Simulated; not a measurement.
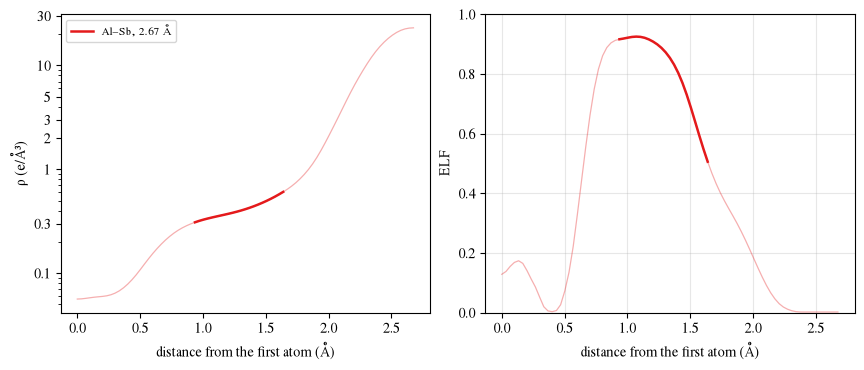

The picture shows: AlSb. Valence charge density (pseudo) and electron localisation function along straight lines between neighbouring atoms. Thin, pale parts lie inside the atomic spheres.

Space group F-43m; a structure from a database of computed crystals, not necessarily the ambient phase.

Method: DFT r2SCAN, scalar-relativistic, plane waves, PAW.

Core electrons are frozen (PAW), and the valence fields are smoothed inside the atomic spheres.

**What kind of bonding do the profiles show?**

Al–Sb (2.67 Å): ρ is about 0.41 e/Å³ halfway; the ELF peaks at about 0.95 between the atoms: a covalent bond.

Cost: the r2SCAN cell relaxation behind this needed 27 s of wall time on 8 threads of Intel Xeon at 2.1 GHz (Emerald Rapids). Shared host; development build.
